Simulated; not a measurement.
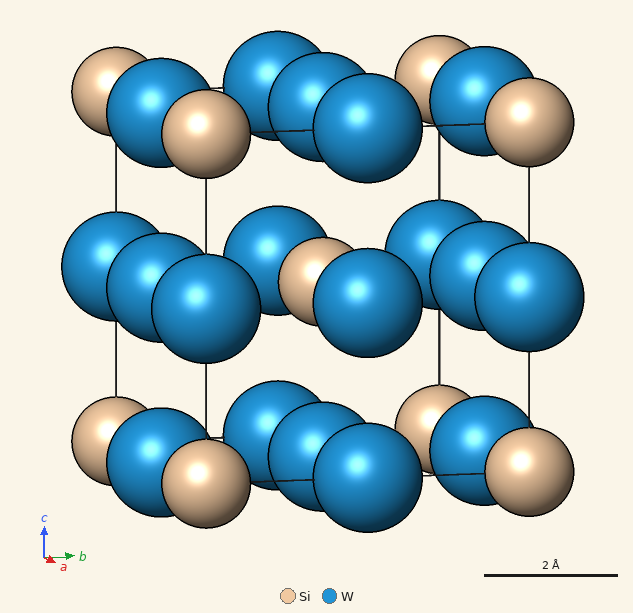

Figure: spheres-only view slightly off an axis. The conventional unit cell is drawn as a box.

SiW3, space group I4/mmm (No. 139), a = 5.08 Å, b = 5.08 Å, c = 5.34 Å, α = 90.00°, β = 90.00°, γ = 90.00°.

Theory: DFT PBE, scalar-relativistic, plane waves, PAW. Numerical settings: a kinetic-energy cutoff of 420 eV, k-points about 0.13 Å⁻¹ apart, Gaussian smearing of 0.15 eV, no spin polarisation.

> Is the electronic structure metallic or gapped?

No gap: in this calculation bands cross the Fermi level.

> How far is the cell from zero pressure?

The computed pressure is 6.2 GPa (compressed: it would expand). The stress isn't hydrostatic: its largest component is 11.9 GPa in size.

The cell started as a structure listed in the Materials Project. The cell was then strained or its atoms displaced on purpose. It went into a calculation with the program.

At this level of theory the run's own cell isn't at rest (compressed, at 6 GPa), so its distances can differ from those at equilibrium, the more so the softer the solid.

Time and hardware: the PBE single point behind this (4 atoms in its input) needed 11 s of wall time on 2 threads of Arm Neoverse V2, with a peak memory of 0.59 GiB. Command: `dft run input.yaml --threads 2 --pin off --max-ram 5120MiB --backend cpu --events-out ev --progress --plain --runs-dir out`. The host was shared, and the program was a development build.
